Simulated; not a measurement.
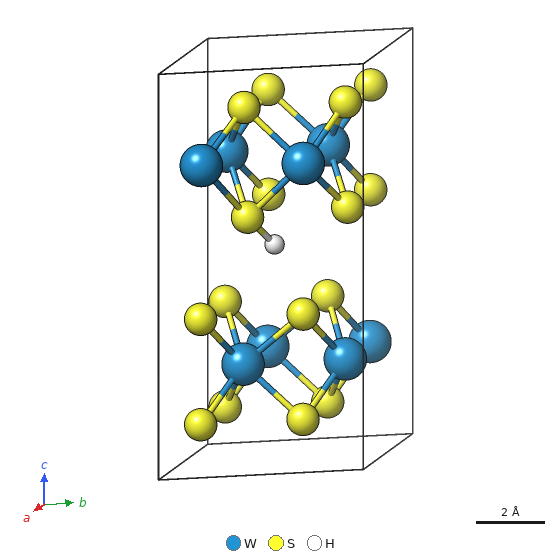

The image is a ball-and-stick drawing of a crystal, viewed slightly off an axis. The edges of the supercell are marked. The host is WS2, in a cell of 24 sites, and the cell carries a charge of -1.

What imperfection does the supercell contain?

Answer. An interstitial hydrogen atom. It is bonded to one S at about 1.5 Å. Some metal-metal contacts may not be counted.

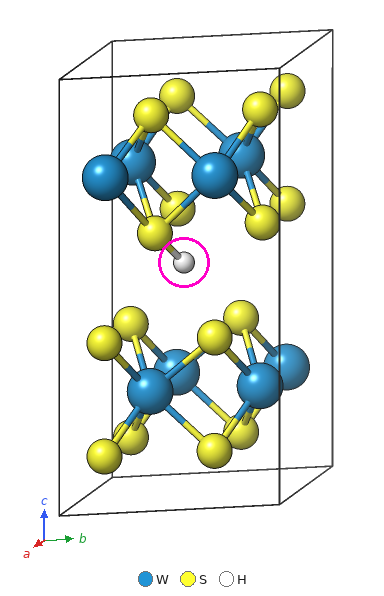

The same cell with a ring at the defect's site.

The atoms were relaxed in the host's cell with DFT PBE+D3(BJ), scalar-relativistic, plane waves, PAW.

Timing: the PBE+D3(BJ) relaxation behind this (25 atoms in its input) took 2.2 min on 4 threads of Arm Neoverse V2, with a peak memory of 1.4 GiB. The machine was shared, and the program was a development build.
